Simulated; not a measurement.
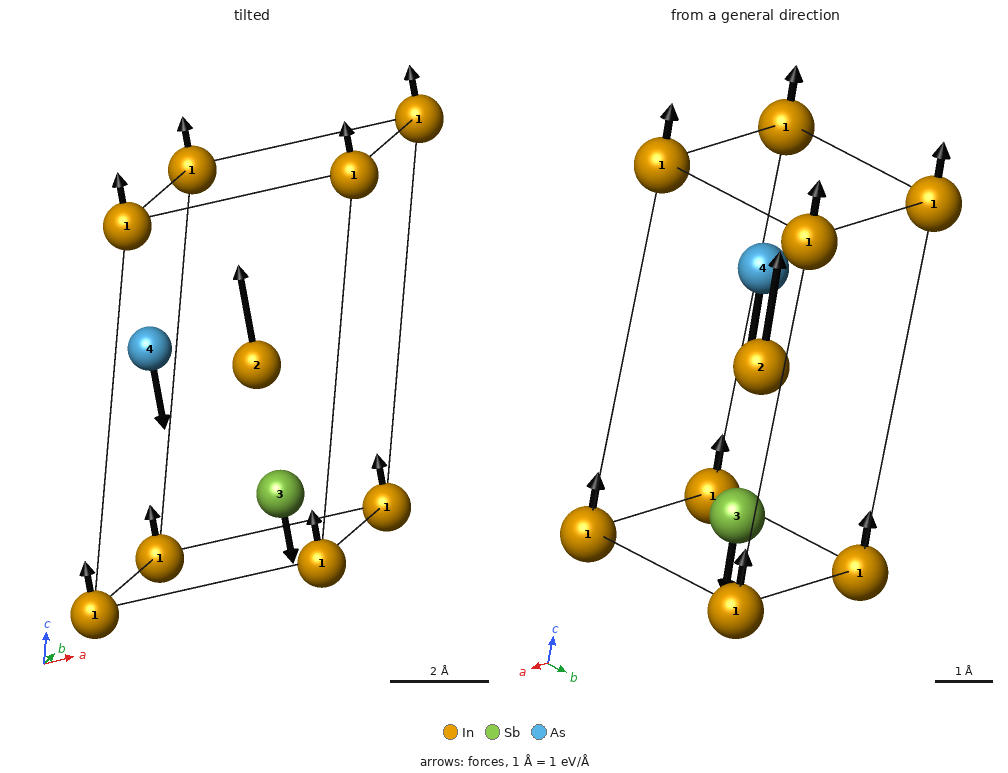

An orthographic spheres-only view of the structure, slightly off an axis and from a general direction. The parallelepiped is the cell (the run's own, in a reduced setting). The arrows are the computed forces on the atoms.

System: In2SbAs. Level of theory and settings: DFT PBE, scalar-relativistic, plane waves, PAW, a kinetic-energy cutoff of 420 eV, k-points about 0.13 Å⁻¹ apart, Gaussian smearing of 0.1 eV, no spin polarisation.

Q: Could this be the end point of a relaxation?

A: No. The atoms still feel forces of up to about 1.7 eV/Å, far above a usual threshold of 0.01 to 0.03 eV/Å.

Q: Which atom is furthest from force balance?

A: In2, about 1.7 eV/Å.

Q: Mean force by element?

A: Mean magnitudes: about In 1.2 eV/Å, Sb 1 eV/Å, As 1.3 eV/Å.

The structure was taken from a structure listed in the Materials Project. The cell was then strained or its atoms displaced on purpose. It was the input of a calculation with the program.

The PBE single point behind this (4 atoms in its input) took 53 s on one thread (processor not recorded). The program was a development build.
